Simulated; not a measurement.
System: TaN, space group Fm-3m (No. 225).

Structure:
```
Ta N
1.0
     0.00000    2.18780    2.18780
     2.18780    0.00000    2.18780
     2.18780    2.18780    0.00000
Ta N
1 1
Direct
  0.50000 0.50000 0.50000
  0.00000 0.00000 0.00000
```

Method: volume, enthalpy and cell of a crystal along a series of hydrostatic pressures at zero temperature, keeping its symmetry; changes are against the given cell; the k mesh follows the cell and the gap; plane waves with PAW datasets, Γ-centred k mesh. Level: PBEsol, no spin polarisation.

| setting | value |
| --- | --- |
| wave cutoff | 420 eV |
| occupations | Gaussian |
| k mesh at zero pressure | 16×16×16 |
| smearing width at zero pressure | 0.1 eV |

The change of b equals the change of a; the change of c equals the change of a.

Describe the result: the volume change and change of a against applied pressure. The applied pressure takes the values −1, 0, 1, 4, 12, 25, 50, 90 GPa.

The volume change falls from 0.31 % at applied pressure −1 GPa to −15.87 % at 90 GPa. The change of a falls from 0.10 % at applied pressure −1 GPa to −5.60 % at 90 GPa. The solid is metallic at every point.

| applied pressure (GPa) | volume change (%) | change of a (%) |
| --- | --- | --- |
| −1 | 0.31 | 0.10 |
| 0 | 0.00 | 0.00 |
| 1 | −0.28 | −0.09 |
| 4 | −1.08 | −0.36 |
| 12 | −3.06 | −1.03 |
| 25 | −5.93 | −2.02 |
| 50 | −10.41 | −3.60 |
| 90 | −15.87 | −5.60 |

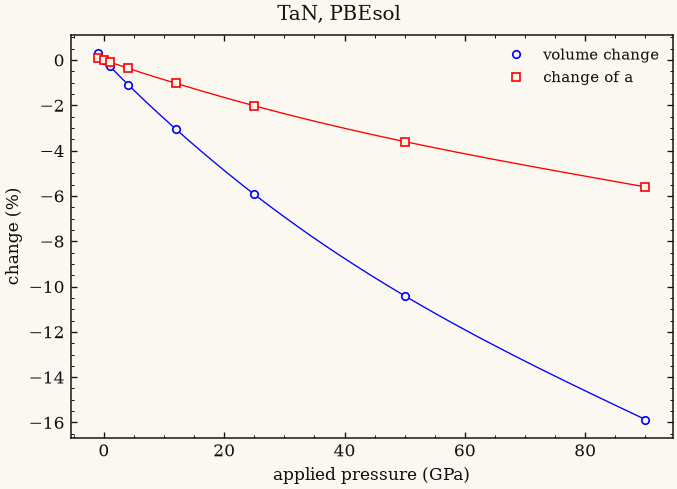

Caveats: far from the equilibrium volume.

Timing: 8 timed runs behind this (inputs of 2 atoms) needed 16 to 29 s of wall time each (median 25 s), on one thread of Arm Neoverse V1 or Intel Xeon at 2.5 GHz (Skylake/Cascade Lake). Of these: PBEsol cell relaxation, 16 s. Launch command: `dft run input.yaml --threads 1 --pin off --max-ram 2560MiB --backend cpu --events-out ev --progress --plain --runs-dir out`. The hosts were shared, and the program was a development build.
